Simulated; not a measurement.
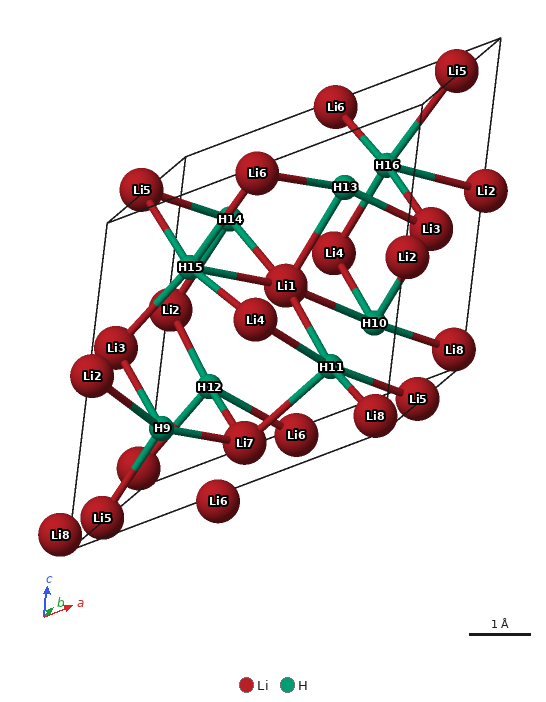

**Figure 1.** The structure as given in the input (ball-and-stick view of the cell of the calculation, set on other vectors, seen slightly off an axis; atoms are numbered from 1 in the order of the input).

LiH: single-point calculation

System: LiH (P1, 16 atoms in the cell).
Method: DFT, PBE, plane waves, PAW, no spin polarisation.

The structure derives from an entry of the Crystallography Open Database. Figures and captions count atoms from 1; the log counts them from 0 in places.

## The program's output
```
Warning: basis.ecutwfc = 349.6663132609458 eV is below the records' recommended 420 eV, and the density's cutoff is lower with it unless basis.ecutrho_ratio is high enough to keep the records' density cutoff: compare with a run at a higher cutoff
Engine: dft, x86_64-unknown-linux-gnu
Pseudopotentials: kind: paw
Pseudopotential: Li, paw, valence charge 3, recommended cutoff 420 eV (normal), Li.paw
Pseudopotential: H, paw, valence charge 1, recommended cutoff 420 eV (normal), H.paw
Functional definition: PBE
  parameter kappa = 0.804
  parameter beta = 0.06672455060314922
  exchange = pbe_x(kappa = kappa, mu = beta*pi^2/3)
  correlation = pbe_c(beta = beta)
Crystal: 16 atoms, lattice volume = 135.685 Å³
Basis set: ecut = 349.6663132609458 eV, 1989 PW (Γ), exchange–correlation on 72×72×72 points (8 copies of the dense FFT grid, shifted against one another)
Bands: 32, of which v1, the nominal top of the filled ones, is band 16 counted from 1 (15 counted from 0)
Symmetry: 1 space group operations
Space group: P1 (ITA 1), of the structure as read, at distance tolerance 5.1e-5 Å
k-points: 112 of 216 (time reversal used)
Non-local potential: Li, projectors of the file, l = 0: 3, l = 1: 2, l = 2: 1
Non-local potential: H, projectors of the file, l = 0: 2, l = 1: 1
PAW form: soft (Blöchl's): semilocal exchange-correlation on the pseudo side does not see the compensation charge
PAW one-centre angular grid: Li, 110 points (default); XC on 64 Gauss nodes
PAW one-centre angular grid: H, 110 points (default); XC on 64 Gauss nodes
Initial density: superposition of atomic densities (neutral atoms: chi_scale 0, normalization atom), corrected by the library's trained network
Initial wavefunctions: pseudopotential atomic-orbital guess
Functional: x = pbe(κ = 0.804, μ = 0.2195149727645171), c = pbe(β = 0.06672455060314922)
SCF iter   1: F=—  HF=-1770.345569 eV  |F-HF|=—  |Δ(HF+E_count)|=         —  Δρ=1.83e-3  dr2=2.08e-3  ethr=1.77e-3  ⟨swp⟩=6.1  Hψ=17881  notcnv=0  defer=313
preconditioner: auto → none  [insulator: Δε(μ)=2.990 eV  Ē_g=10.123 eV  σ=0.039 eV  W_gap=1.00  n_scr=14 (ndim 8)  ℏωp=12.8 eV  f_vac=0.000  D(μ)=0.00/eV (n_scr^D=0)  ε∞_Penn≈2.6]
SCF iter   2: F=—  HF=-1770.345991 eV  |F-HF|=—  |Δ(HF+E_count)|=   4.22e-4  Δρ=7.96e-4  dr2=2.57e-4  ethr=6.50e-6  ⟨swp⟩=1.2  Hψ=4541  notcnv=0  defer=536
SCF iter   3: F=—  HF=-1770.346438 eV  |F-HF|=—  |Δ(HF+E_count)|=   4.47e-4  Δρ=1.63e-4  dr2=1.08e-5  ethr=8.03e-7  ⟨swp⟩=2.0  Hψ=3395  notcnv=0  defer=13
automatic band count: iteration 3 solves 25 bands in place of 32: the levels show a gap, and the empty bands left out lie too high to hold charge; the band table lists the bands solved (type scf.n_extra_bands for more)
SCF iter   4: F=—  HF=-1770.346452 eV  |F-HF|=—  |Δ(HF+E_count)|=   1.39e-5  Δρ=3.95e-5  dr2=7.37e-7  ethr=3.37e-8  ⟨swp⟩=2.0  Hψ=3395  notcnv=0  defer=13
iter 5 did not close the SCF: its close was put off for the readings that it lacked (scf_convergence_deferred on its scf_iter line)
SCF iter   5: F=-1770.346454 eV  HF=-1770.346454 eV  |F-HF|=1.16e-8  |Δ(HF+E_count)|=   2.39e-6  Δρ=4.40e-6  dr2=2.33e-8  ethr=2.30e-9  ⟨swp⟩=2.0  Hψ=3395  notcnv=0  defer=13
SCF iter   6: F=-1770.346454 eV  HF=-1770.346454 eV  |F-HF|=1.45e-9  |Δ(HF+E_count)|=   1.77e-8  Δρ=1.02e-6  dr2=9.13e-10  ethr=7.29e-11  ⟨swp⟩=3.8  Hψ=8666  notcnv=0
SCF 1 converged in 6 iterations: F = -1770.346454 eV  dr2 = 9.13e-10
  greatest PAW one-centre occupation: 1.000 electrons in one spin orbital (limit 2), on the Li atom at site 6 (counted from 0), in its partial waves of l = 0
SCF converged after 6 iterations
Free energy (F): -1770.346454 eV
Harris-Foulkes:  -1770.346454 eV  (|F-HF|=1.45e-9)
Internal energy: -1770.346454 eV  (E = F + TS)
E sigma→0 (E₀):  -1770.346454 eV
Fermi energy:    1.982606 eV
--- Per-component energies (eV) ---
  E_band       = -729.221555
  E_kinetic    = 286.351189
  E_local      = -1024.864302  (includes V_loc(G=0)·N_el)
  E_nonlocal   = -254.190145
  E_hartree    = 289.029877
  E_xc         = -160.922857
  E_vxc        = -207.700697  (∫ρ·V_xc dr)
  E_paw        = -172.292666  (= ΣΔE_a)
  E_vpaw       = -106.861993  (= ΣTr[D̂ρ^β])
  E_aug_tail   = -0.015247  (compensation charges beyond the density's cutoff)
  E_ewald      = -733.442303
  E_smearing   = -0.000000  (= −TS)
  E_closure    = 0.000000  (closes the sum)
  Σ components = -1770.346454   (vs F -1770.346454, Δ=0.00e0)
--- Forces (eV/Å), atoms counted from 1 ---
  atom   1  Li    -0.13604527    -0.09022758    -0.01396881
  atom   2  Li    -0.19615415    -0.06987121     0.13292944
  atom   3  Li     0.02869780    -0.11997572     0.12997501
  atom   4  Li    -0.43142289     0.05834973    -0.36394334
  atom   5  Li    -0.01962540    -0.05526750    -0.03673031
  atom   6  Li     0.36215465    -0.54275883     0.19224954
  atom   7  Li     0.02557836     0.87278455     0.22429928
  atom   8  Li    -0.51356762     0.18215569     0.39047576
  atom   9  H      0.45649663     0.16640808    -0.33692225
  atom  10  H     -0.15427036     0.12094883    -0.56185792
  atom  11  H      0.24144185    -0.19900951    -0.24615214
  atom  12  H      0.07984431    -0.35814180     0.23649907
  atom  13  H     -0.14984570     0.48607896    -0.16659144
  atom  14  H     -0.13660370     0.00301712     0.07001251
  atom  15  H      0.42151373    -0.22737998     0.09374282
  atom  16  H      0.12182552    -0.22710520     0.25597029
  max |Σ_I F_I| component: 1.78e-5 eV/Å
--- Stress (GPa, compression-positive) ---
       -0.013882       0.217970       0.039081
        0.217970      -0.711116       0.123694
        0.039082       0.123694      -0.548045
  P = ⅓ Tr σ = -0.4243 GPa (-4.243 kbar)
--- Band table (eV; the first three rows and the last of 112) ---
  k-point 0: bands = ["-44.1173", "-44.0889", "-43.9821", "-43.8273", "-43.7256", "-43.6904", "-43.5986", "-43.5738", "-4.7654", "-2.0310", "-2.0039", "-1.9979", "-1.9701", "0.3601", "0.3833", "0.4538", "3.4617", "3.5496", "3.6396", "5.0934", "5.1386", "5.2343", "5.3317", "10.7776", "10.8181"]
  k-point 1: bands = ["-44.1169", "-44.0892", "-43.9821", "-43.8273", "-43.7256", "-43.6904", "-43.5986", "-43.5741", "-4.6459", "-2.3244", "-1.9370", "-1.9125", "-1.8824", "0.0133", "0.0740", "0.1726", "3.8422", "4.0721", "4.2251", "5.1904", "5.2953", "5.4463", "5.8715", "9.9984", "10.0815"]
  k-point 2: bands = ["-44.1160", "-44.0898", "-43.9821", "-43.8272", "-43.7255", "-43.6904", "-43.5984", "-43.5747", "-4.2928", "-3.0129", "-1.7261", "-1.6530", "-1.6032", "-0.5840", "-0.5231", "-0.3948", "4.7299", "5.0295", "5.3061", "5.5365", "5.6606", "5.8331", "7.4889", "8.9029", "8.9931"]
  k-point 111: bands = ["-44.1156", "-44.0899", "-43.9822", "-43.8270", "-43.7256", "-43.6906", "-43.5978", "-43.5754", "-3.7720", "-3.6842", "-1.4828", "-1.3448", "-1.2057", "-1.1438", "-1.0103", "-0.6929", "5.1168", "5.4201", "5.5314", "5.9633", "6.0768", "6.3058", "8.6933", "8.9304", "9.0292"]
```

The run was set up as follows.

## The input
```yaml
crystal:
  lattice:
    - [-4.0785050826, -4.0785050826, 0.0]
    - [-4.0785050826, 0.0, -4.0785050826]
    - [0.0, -4.0785050826, -4.0785050826]
  atoms:
    - { symbol: Li, position: [0.4876135469, 0.4803756188, 0.528294951] }
    - { symbol: Li, position: [0.9695003862, 0.479305278, 0.5335030979] }
    - { symbol: Li, position: [0.4699117557, 0.0252907923, 0.5361891758] }
    - { symbol: Li, position: [0.9928253156, 0.9604616103, 0.5143252126] }
    - { symbol: Li, position: [0.4941266673, 0.5138563403, 0.0071062799] }
    - { symbol: Li, position: [0.9849180169, 0.5529286045, 0.9801277605] }
    - { symbol: Li, position: [0.506722479, 0.9947368843, 0.0736009284] }
    - { symbol: Li, position: [0.974524797, 0.9874702562, 0.0645864178] }
    - { symbol: H, position: [0.296698165, 0.2665367941, 0.2444063909] }
    - { symbol: H, position: [0.7705505984, 0.214352395, 0.2691115127] }
    - { symbol: H, position: [0.2684746381, 0.7536146327, 0.2415517514] }
    - { symbol: H, position: [0.7419595367, 0.7595904024, 0.2678699311] }
    - { symbol: H, position: [0.2651163209, 0.2253148266, 0.7969807568] }
    - { symbol: H, position: [0.7350709534, 0.2515128232, 0.7793627339] }
    - { symbol: H, position: [0.2429553073, 0.7909106167, 0.730300415] }
    - { symbol: H, position: [0.7373992154, 0.7679613378, 0.7614249659] }
basis:
  ecutwfc: "25.7 Ry"
kpoints:
  mp_grid: { grid: [6, 6, 6] }
hamiltonian:
  xc: pbe
scf:
  occupations: { method: fermi_dirac, width: 0.0388 }
output:
  forces: true
  eigenvalues: true
  stress: true
```

Launch command:
```bash
dft run input.yaml --threads 4 --pin off --max-ram 5120MiB --backend cpu --events-out ev --progress --plain --runs-dir out
```

## Key numbers

```tsv
quantity	value
outcome	converged
space group (tolerance 0.01 Å)	P1 (1)
electrons treated	32
free energy	−1770.3465 eV
Fermi energy	1.983 eV
gap on the k-point mesh	3.01 eV
pressure	−0.42 GPa
largest force (length of the vector)	0.902 eV/Å
hardware	4 threads of an x86-64 CPU, shared host
wall time	3.2 s (CPU time 12 s)
peak memory	0.63 GiB
```

## Remarks

Settings noted for this run: basis.ecutwfc set to 25.7 Ry (from 420). These settings are looser than, or depart from, a standard set-up, so the numbers are not reference values for this system. Warnings of the run: the cutoff is below the recommended one.
